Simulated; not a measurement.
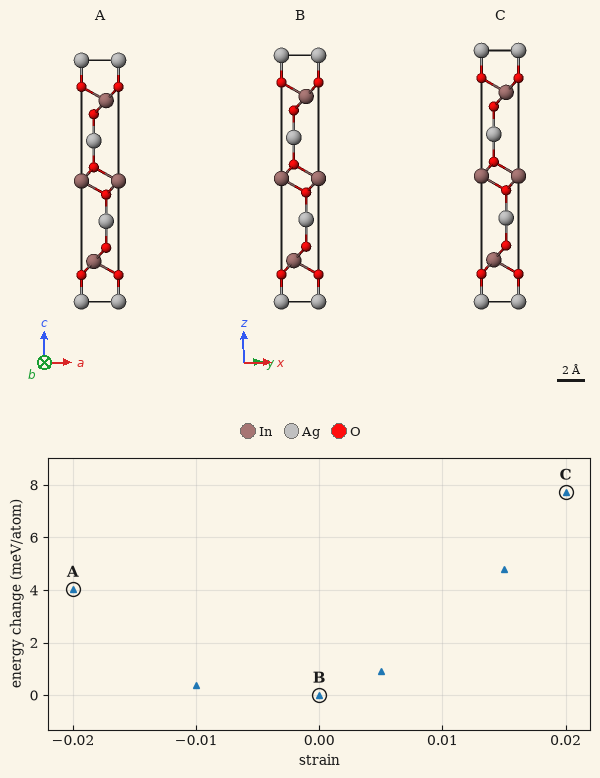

A scan of solid InAgO2 (R-3m): the cell is strained along z alone, with the atoms kept at their fractional coordinates. x, y and z are the Cartesian axes of the input. The lettered frames are marked on the plot. Style: ball-and-stick. Shown: the conventional cell (3 times the calculation's cell), along the b axis. Lengths and directions refer to the drawn axes.

Theory: DFT PBEsol, scalar-relativistic, plane waves, PAW. (plane-wave cutoff 420 eV; k-point mesh 12 × 12 × 12; occupations gaussian; smearing width 0.03 eV; no spin polarisation). Energies (free energies at the smearing named) are counted from the cell as listed in its source, which wasn't relaxed.

### What does the scan show?

The lowest computed point lies at the strain 0.00 (0.00 meV/atom). The curvature at zero strain, (1/V) d²E/dε², is about 320 GPa; it is C₃₃ with clamped ions. The distortion keeps the space group R-3m. At the strain −0.02 the cell of the drawing goes c 18.878 → 18.500 Å.

The computed points:

| strain | energy change (meV/atom) |
| --- | --- |
| −0.020 | 4.03 |
| −0.010 | 0.40 |
| 0.000 | 0.00 |
| 0.005 | 0.90 |
| 0.015 | 4.80 |
| 0.020 | 7.72 |

Cost: 6 of the runs behind this (PBEsol single point; inputs of 4 atoms) took 13 to 15 s of wall time each (median 14 s), on one thread (processor not recorded). The program was a development build.
